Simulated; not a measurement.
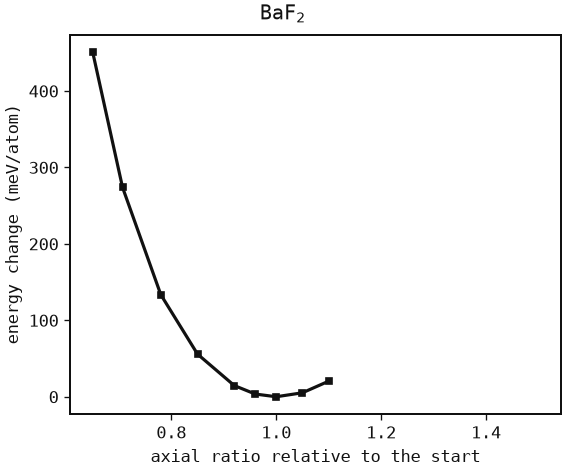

The plot gives the computed energy change against relative axial ratio for BaF₂, space group Fm-3m (No. 225).

The given structure:
```
CELL_PARAMETERS angstrom
0.00000 3.10005 3.10005
3.10005 0.00000 3.10005
3.10005 3.10005 0.00000
ATOMIC_POSITIONS crystal
Ba 0.00000 0.00000 0.00000
F 0.25000 0.25000 0.25000
F 0.75000 0.75000 0.75000
```

Method: deformation of a crystal at fixed volume, lengths along the axis scaled against those across it, fractional coordinates fixed, by plane-wave density functional theory with PAW datasets, free energies less that of the undisturbed cell; scalar-relativistic. Level: PBEsol, no spin polarisation.

- wave cutoff: 420 eV
- k mesh: 8×8×8
- occupations: Gaussian
- smearing width: 0.05 eV
- k shift: (0, 0, 0) (mesh steps)
- start: as given
- path: tetragonal
- axis direction: (0, 0, 1) (Cartesian unit vector)

The points at relative axial ratio 1.200, 1.300, 1.414 and 1.500 are left out of the plot. What values does the calculation give there?

```tsv
axial ratio relative to the start	energy change (meV/atom)
1.200	79
1.300	175
1.414	329
1.500	477
```

Caveats: reference crystal is not relaxed.

Run times: 13 of the runs behind this (PBEsol single point; inputs of 3 atoms) took 1.6 to 7.1 s of wall time each (median 2.9 s), on one thread (processor not recorded). The program was a development build.
